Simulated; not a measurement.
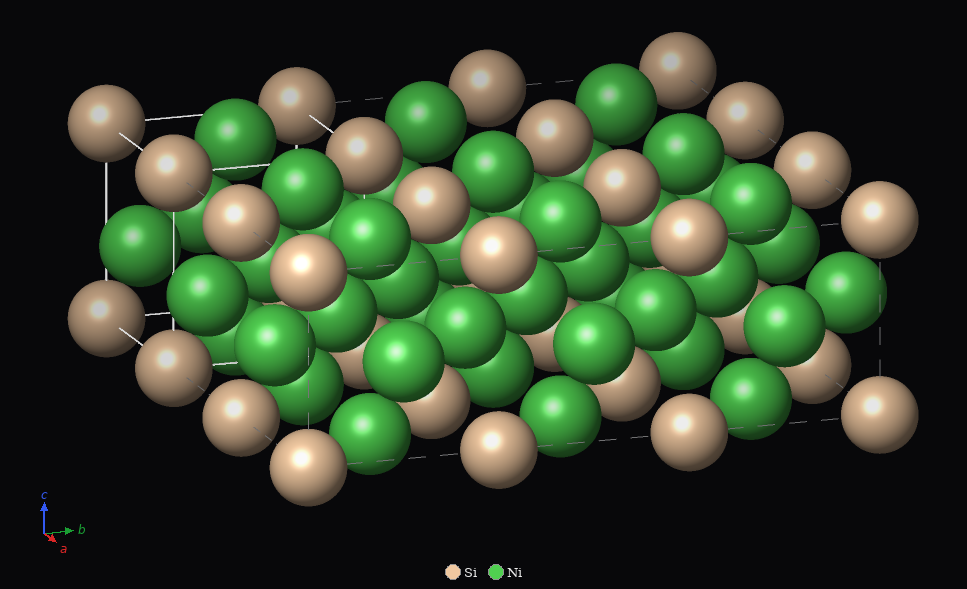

View slightly off an axis, drawn as a spheres-only model. The solid frame is a single conventional unit cell within a 3×3×1 block. Cell: a = 3.551 Å, b = 3.551 Å, c = 3.551 Å, α = 90.00°, β = 90.00°, γ = 90.00°.

- The structure is one of SiNi$_{3}$.
- Space group: Pm-3m (No. 221). Lattice: primitive cubic.
- The prototype is Cu₃Au (L1₂) type.
- Cell content 1 Si, 3 Ni; Z = 1.
- Si is linked to twelve Ni in a cuboctahedral arrangement at about 2.5 Å. The coordination shell of Ni holds eight Ni and four Si in a cuboctahedral arrangement (about 2.5 Å to Ni, 2.5 Å to Si).

It goes back to a structure as deposited in the Crystallography Open Database. Earlier steps of the study may have refined or changed the cell and positions. It was run through an electronic-structure code as a DFT input.

At this level of theory the cell isn't at rest (stretched, at -15 GPa), so its distances can differ from those at equilibrium, the more so the softer the solid.

Cost: a run of the PBEsol single point behind this (4 atoms in its input) took 3.7 s of wall time on one thread of Intel Xeon 6975P-C (Granite Rapids), with a peak memory of 0.4 GiB. The host was shared with other jobs. The program was a development build.
